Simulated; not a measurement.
# La3InN (Pm-3m): convergence with n extra bands

Aim: find how far n extra bands must go before the results for La3InN settle, at PBEsol. This setting moves, with any that are tied to it; all else stays.

Program: an electronic-structure code. These are calculated values, not measurements. Logs are shortened: lines on timing, memory, paths and dates and some standing lists are left out, and cuts for length are marked.

**1. The crystal as given**

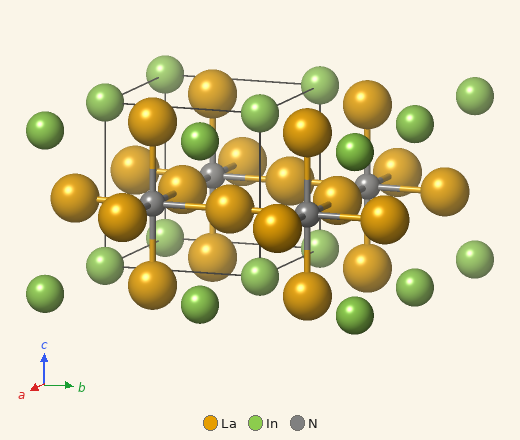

The structure, seen slightly off an axis (lanthanum amber, indium green, nitrogen grey).

**2. With n extra bands 1**

The input, input.yaml:

```yaml
crystal:
  lattice:
    - [5.1275, 0.0, 0.0]
    - [0.0, 5.1275, 0.0]
    - [0.0, 0.0, 5.1275]
  atoms:
    - { symbol: La, position: [0.5, 0.0, 0.5] }
    - { symbol: La, position: [0.0, 0.5, 0.5] }
    - { symbol: La, position: [0.5, 0.5, 0.0] }
    - { symbol: In, position: [0.0, 0.0, 0.0] }
    - { symbol: "N", position: [0.5, 0.5, 0.5] }
hamiltonian:
  xc: pbesol
  pseudopotentials: { kind: paw }
kpoints:
  mp_grid: { grid: [5, 5, 5] }
scf:
  occupations: { method: gaussian, width: 0.05 }
  n_extra_bands: 1
output:
  forces: true
  stress: true
  eigenvalues: true
```

Potentials or basis: built-in PAW.

Started as:

```bash
$ dft run input.yaml --threads 2 --pin off --max-ram 5632MiB --backend cpu --events-out ev --progress --plain --runs-dir out
```

Wall time 1.7 s (2 threads of Arm Neoverse V2, shared host); peak memory 0.41 GiB.

What came out:

```yaml
Free_energy: -24392.2631 eV
Pressure: -2.3 GPa
Band_gap_on_the_k_mesh: none (metal or under the smearing width)
```

**3. With n extra bands 2**

input.yaml: that of step 2 with these lines changed.

```diff
@@ -18,3 +18,3 @@
   occupations: { method: gaussian, width: 0.05 }
-  n_extra_bands: 1
+  n_extra_bands: 2
 output:
```

Potentials or basis: built-in PAW.

Started as:

```bash
$ dft run input.yaml --threads 2 --pin off --max-ram 5632MiB --backend cpu --events-out ev --progress --plain --runs-dir out
```

Run time: 1.5 s. Hardware: 2 threads of Arm Neoverse V2, shared host; peak memory 0.41 GiB.

Results:

* Free energy: -24392.2631 eV
* Pressure: -2.3 GPa
* Band gap on the k mesh: none (metal or under the smearing width)

**4. With n extra bands 4**

input.yaml: that of step 3 with these lines changed.

```diff
@@ -18,3 +18,3 @@
   occupations: { method: gaussian, width: 0.05 }
-  n_extra_bands: 2
+  n_extra_bands: 4
 output:
```

Started as:

```bash
$ dft run input.yaml --threads 2 --pin off --max-ram 5632MiB --backend cpu --events-out ev --progress --plain --runs-dir out
```

It took 1.5 s on 2 threads of Arm Neoverse V2, shared host; peak memory 0.41 GiB.

What came out:

```
Free energy            : -24392.2631 eV
Pressure               : -2.3 GPa
Band gap on the k mesh : none (metal or under the smearing width)
```

**5. With n extra bands 8**

input.yaml: that of step 4 with these lines changed.

```diff
@@ -18,3 +18,3 @@
   occupations: { method: gaussian, width: 0.05 }
-  n_extra_bands: 4
+  n_extra_bands: 8
 output:
```

Started as:

```bash
$ dft run input.yaml --threads 2 --pin off --max-ram 5632MiB --backend cpu --events-out ev --progress --plain --runs-dir out
```

Wall time 1.8 s (2 threads of Arm Neoverse V2, shared host); peak memory 0.41 GiB.

Results (log left out):

- Free energy: -24392.2631 eV
- Pressure: -2.3 GPa
- Band gap on the k mesh: none (metal or under the smearing width)

**6. With n extra bands 16**

input.yaml: that of step 5 with these lines changed.

```diff
@@ -18,3 +18,3 @@
   occupations: { method: gaussian, width: 0.05 }
-  n_extra_bands: 8
+  n_extra_bands: 16
 output:
```

Potentials or basis: built-in PAW.

Started as:

```bash
$ dft run input.yaml --threads 2 --pin off --max-ram 5632MiB --backend cpu --events-out ev --progress --plain --runs-dir out
```

Run time: 2 s. Hardware: 2 threads of Arm Neoverse V2, shared host; peak memory 0.42 GiB.

It converged, with:

```
Free energy            : -24392.2631 eV
Pressure               : -2.3 GPa
Band gap on the k mesh : none (metal or under the smearing width)
```

**7. With n extra bands 32**

input.yaml: that of step 6 with these lines changed.

```diff
@@ -18,3 +18,3 @@
   occupations: { method: gaussian, width: 0.05 }
-  n_extra_bands: 16
+  n_extra_bands: 32
 output:
```

Potentials or basis: built-in PAW.

Started as:

```bash
$ dft run input.yaml --threads 2 --pin off --max-ram 5632MiB --backend cpu --events-out ev --progress --plain --runs-dir out
```

The log of the run:

```text
Warning: RAYON_NUM_THREADS=2 ignored (pool sized by the plan → 2); use --threads N
scf.n_extra_bands = 32 over 26 filled bands (N_el = 51.0): the run solves 58 bands
Engine: dft, aarch64-unknown-linux-gnu
Pseudopotentials: kind: paw
Pseudopotential: La, paw, valence charge 11, recommended cutoff 420 eV (normal), La.paw
Pseudopotential: In, paw, valence charge 13, recommended cutoff 420 eV (normal), In.paw
Pseudopotential: N, paw, valence charge 5, recommended cutoff 420 eV (normal), N.paw
Functional definition: PBEsol
  exchange = pbesol_x
  correlation = pbesol_c
Crystal: 5 atoms, lattice volume = 134.808 Å³
Basis set: ecut = 420 eV, 2601 PW (Γ), exchange–correlation on 72×72×72 points (8 copies of the dense FFT grid, shifted against one another)
Bands: 58, of which v1, the nominal top of the filled ones, is band 26 counted from 1 (25 counted from 0)
Symmetry: 48 space group operations
Space group: Pm-3m (ITA 221), of the structure as read, at distance tolerance 5.1e-5 Å
k-points: 10 of 125
Non-local potential: La, projectors of the file, l = 0: 3, l = 1: 2, l = 2: 2, l = 3: 3
Non-local potential: In, projectors of the file, l = 0: 2, l = 1: 2, l = 2: 2, l = 3: 2
Non-local potential: N, projectors of the file, l = 0: 2, l = 1: 2, l = 2: 1
PAW form: soft (Blöchl's): semilocal exchange-correlation on the pseudo side does not see the compensation charge
PAW frozen core: La, regenerated for the run's functional, and the local potential with it (the file was generated under x = pbe(κ = 0.804, μ = 0.2195149727645171), c = pbe(β = 0.06672455060314922))
PAW frozen core: In, regenerated for the run's functional, and the local potential with it (the file was generated under x = pbe(κ = 0.804, μ = 0.2195149727645171), c = pbe(β = 0.06672455060314922))
PAW frozen core: N, regenerated for the run's functional, and the local potential with it (the file was generated under x = pbe(κ = 0.804, μ = 0.2195149727645171), c = pbe(β = 0.06672455060314922))
PAW one-centre angular grid: La, 590 points (default); XC on 64 Gauss nodes
PAW one-centre angular grid: In, 590 points (default); XC on 64 Gauss nodes
PAW one-centre angular grid: N, 110 points (default); XC on 64 Gauss nodes
Initial density: superposition of atomic densities (neutral atoms: chi_scale 0, normalization atom), corrected by the library's trained network
Initial wavefunctions: pseudopotential atomic-orbital guess
Functional: x = pbesol(κ = 0.804, μ = 0.12345679012345678), c = pbesol(β = 0.046)
SCF iter   1: F=—  HF=-24392.283611 eV  |F-HF|=—  |Δ(HF+E_count)|=         —  Δρ=6.60e-3  dr2=1.02e-1  ethr=1.77e-3  ⟨swp⟩=5.1  Hψ=2043  notcnv=0  defer=42
preconditioner: auto → Resta (q_TF=auto, 2.320 Å⁻¹)  ε∞=3.5  [insulator: Δε(μ)=0.056 eV  Ē_g=13.465 eV  σ=0.050 eV  W_gap=0.57  n_scr=26 (ndim 8)  ℏωp=21.5 eV  f_vac=0.000  D(μ)=5.40/eV (n_scr^D=32)  ε∞_Penn≈3.5]
SCF iter   2: F=—  HF=-24392.265870 eV  |F-HF|=—  |Δ(HF+E_count)|=   1.77e-2  Δρ=2.68e-3  dr2=1.73e-2  ethr=2.00e-4  ⟨swp⟩=1.5  Hψ=675  notcnv=0  defer=138
preconditioner: auto → Kerker (q_TF=auto, 2.320 Å⁻¹)  [metal: Δε(μ)=0.047 eV  Ē_g=13.454 eV  σ=0.050 eV  W_gap=0.49  n_scr=26 (ndim 8)  ℏωp=21.5 eV  f_vac=0.000  D(μ)=6.50/eV (n_scr^D=56)]
SCF iter   3: F=—  HF=-24392.263151 eV  |F-HF|=—  |Δ(HF+E_count)|=   2.72e-3  Δρ=4.95e-4  dr2=2.73e-4  ethr=3.39e-5  ⟨swp⟩=2.0  Hψ=438  notcnv=0  defer=138
SCF iter   4: F=—  HF=-24392.263082 eV  |F-HF|=—  |Δ(HF+E_count)|=   6.89e-5  Δρ=2.04e-4  dr2=6.93e-5  ethr=5.35e-7  ⟨swp⟩=2.0  Hψ=475  notcnv=0  defer=138
SCF iter   5: F=—  HF=-24392.263148 eV  |F-HF|=—  |Δ(HF+E_count)|=   6.62e-5  Δρ=4.00e-5  dr2=2.36e-6  ethr=1.36e-7  ⟨swp⟩=2.2  Hψ=369  notcnv=0  defer=138
SCF iter   6: F=—  HF=-24392.263148 eV  |F-HF|=—  |Δ(HF+E_count)|=   6.04e-8  Δρ=9.43e-6  dr2=1.85e-7  ethr=4.62e-9  ⟨swp⟩=1.4  Hψ=375  notcnv=0  defer=138
SCF iter   7: F=-24392.263148 eV  HF=-24392.263148 eV  |F-HF|=6.36e-9  |Δ(HF+E_count)|=   8.08e-9  Δρ=2.22e-6  dr2=1.23e-8  ethr=1.96e-10  ⟨swp⟩=9.3  Hψ=2957  notcnv=0
SCF 1 converged in 7 iterations: F = -24392.263148 eV  dr2 = 1.23e-8
SCF converged after 7 iterations
Free energy (F): -24392.263148 eV
Harris-Foulkes:  -24392.263148 eV  (|F-HF|=6.36e-9)
Internal energy: -24392.253492 eV  (E = F + TS)
E sigma→0 (E₀):  -24392.258320 eV
Entropy (-TS):   -0.009656 eV (-1.931 meV/atom)
Fermi energy:    11.292407 eV
--- Per-component energies (eV) ---
  E_band       = -103.400181
  E_kinetic    = 949.349616
  E_local      = -2298.390119  (includes V_loc(G=0)·N_el)
  E_nonlocal   = 704.125855
  E_hartree    = 837.759864
  E_xc         = -688.764783
  E_vxc        = -618.542143  (∫ρ·V_xc dr)
  E_paw        = -20191.534884  (= ΣΔE_a)
  E_vpaw       = -515.460747  (= ΣTr[D̂ρ^β])
  E_aug_tail   = 0.000113  (compensation charges beyond the density's cutoff)
  E_ewald      = -3705.571684
  E_core_change = 0.772530  (= ΣΔE_core)
  E_smearing   = -0.009656  (= −TS)
  E_closure    = 0.000000  (closes the sum)
  Σ components = -24392.263148   (vs F -24392.263148, Δ=0.00e0)
--- Forces (eV/Å), atoms counted from 1 ---
  atom   1  La     0.00000000    -0.00000000     0.00000000
  atom   2  La     0.00000000    -0.00000000     0.00000000
  atom   3  La     0.00000000    -0.00000000    -0.00000000
  atom   4  In    -0.00000000     0.00000000     0.00000000
  atom   5  N      0.00000000    -0.00000000    -0.00000000
  max |Σ_I F_I| component: 2.31e-29 eV/Å
--- Stress (GPa, compression-positive) ---
       -2.301296      -0.000000       0.000000
        0.000000      -2.301296       0.000000
        0.000000       0.000000      -2.301296
  P = ⅓ Tr σ = -2.3013 GPa (-23.013 kbar)
--- Band table (eV; the first three rows and the last of 10) ---
  k-point 0: bands = ["-21.3311", "-21.0238", "-21.0238", "-5.6378", "-5.6378", "-5.6378", "-4.7674", "-4.7674", "-4.7674", "-4.3701", "-4.3701", "-4.3701", "-2.2304", "-2.2304", "-2.2304", "-2.2187", "-2.2187", "-2.1829", "5.6246", "9.8601", "9.8601", "9.8601", "10.5265", "10.5265", "10.5698", "10.5698", "10.5698", "12.2228", "12.2228", "12.2228", "12.9789", "13.3849", "13.3849", "13.3849", "13.5935", "13.5935", "13.5935", "13.7242", "13.7242", "13.7242", "13.7978", "13.7978", "13.8409", "13.8409", "13.8409", "13.8727", "13.8727", "13.8727", "14.4328", "14.4328", "14.4328", "14.7956", "14.7956", "14.7956", "14.8355", "16.1894", "16.1894", "16.3886"]
  k-point 1: bands = ["-21.3057", "-21.0496", "-21.0234", "-5.6281", "-5.5778", "-5.5778", "-4.7995", "-4.7995", "-4.7870", "-4.6492", "-4.4199", "-4.4199", "-2.2302", "-2.2197", "-2.2197", "-2.2152", "-2.2100", "-1.7417", "5.8997", "9.1069", "9.7219", "9.7219", "10.1096", "10.6574", "10.7688", "10.7688", "10.8913", "12.0737", "12.1755", "12.1755", "12.8427", "13.3619", "13.3662", "13.3662", "13.5277", "13.5609", "13.5609", "13.6886", "13.6886", "13.7261", "13.7261", "13.7362", "13.7588", "13.7765", "13.7970", "13.8119", "13.8624", "13.8624", "14.3409", "14.3587", "14.5384", "14.5384", "15.5103", "15.5103", "15.5831", "16.1808", "16.5828", "17.1327"]
  k-point 2: bands = ["-21.2468", "-21.1090", "-21.0228", "-5.5818", "-5.4533", "-5.4533", "-5.0239", "-4.8861", "-4.8861", "-4.8183", "-4.4927", "-4.4927", "-2.2299", "-2.2096", "-2.2026", "-2.2026", "-2.1965", "-1.0951", "6.4958", "8.0397", "9.1377", "9.6227", "9.6227", "10.7253", "10.7253", "10.8300", "11.7487", "12.5275", "12.5720", "12.6720", "12.6720", "13.2050", "13.2107", "13.2107", "13.2286", "13.5112", "13.5112", "13.6311", "13.6311", "13.6881", "13.6881", "13.7063", "13.7468", "13.7959", "13.8118", "13.8638", "13.8957", "13.8957", "14.1387", "14.2756", "14.7711", "14.7711", "15.3481", "15.4294", "15.7437", "15.7437", "16.5173", "16.6167"]
  k-point 9: bands = ["-21.1428", "-21.1130", "-21.1130", "-6.8540", "-5.4241", "-5.4057", "-5.4057", "-4.4748", "-4.4748", "-4.3986", "-4.3523", "-4.3523", "-2.2250", "-2.2239", "-2.2239", "-2.2032", "-2.2032", "0.1488", "6.2911", "7.4279", "7.4585", "7.4585", "10.6172", "11.2524", "11.2524", "12.4158", "12.4158", "12.5903", "12.6225", "12.6225", "12.9588", "13.1711", "13.2615", "13.2615", "13.2937", "13.2937", "13.3524", "13.3837", "13.3837", "13.5278", "13.6463", "13.6463", "13.6915", "13.8569", "13.8569", "13.9037", "13.9096", "13.9096", "13.9185", "13.9185", "13.9235", "14.0879", "15.2833", "15.2919", "15.2919", "17.3814", "17.3972", "17.3972"]
```

Run time: 1.9 s. Hardware: 2 threads of Arm Neoverse V2, shared host; peak memory 0.44 GiB.

What came out:

* Free energy: -24392.2631 eV
* Pressure: -2.3 GPa
* Band gap on the k mesh: none (metal or under the smearing width)

**8. Summary**

```csv
n extra bands,"energy less the tightest run, at zero smearing (meV/atom)",SCF cycles,CPU time (s),peak memory (GiB)
1,0.00,7,3.2,0.41
2,0.00,7,2.8,0.41
4,0.00,7,2.9,0.41
8,0.00,7,3.3,0.41
16,0.00,8,3.8,0.42
32,0.00,7,3.7,0.44
```

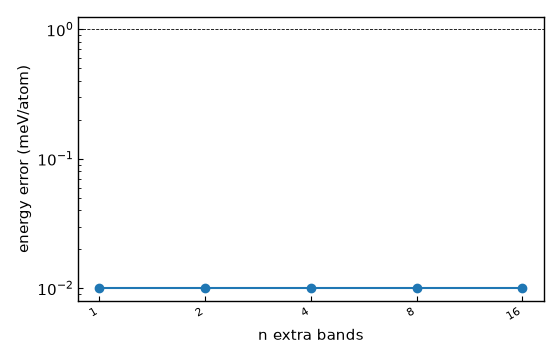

Size of the energy error against the tightest run, which is left out; errors under 0.01 meV/atom are drawn at 0.01, and the dashed line marks 1 meV/atom.

Against the tightest run, the energy stays within 1 meV/atom from 1 on. The tightest run that finished is the yardstick and may itself not be fully converged.

Caveats: the PAW data sets come from PBE, with cores solved anew for the run's functional, which leaves a small shift of forces and pressure.
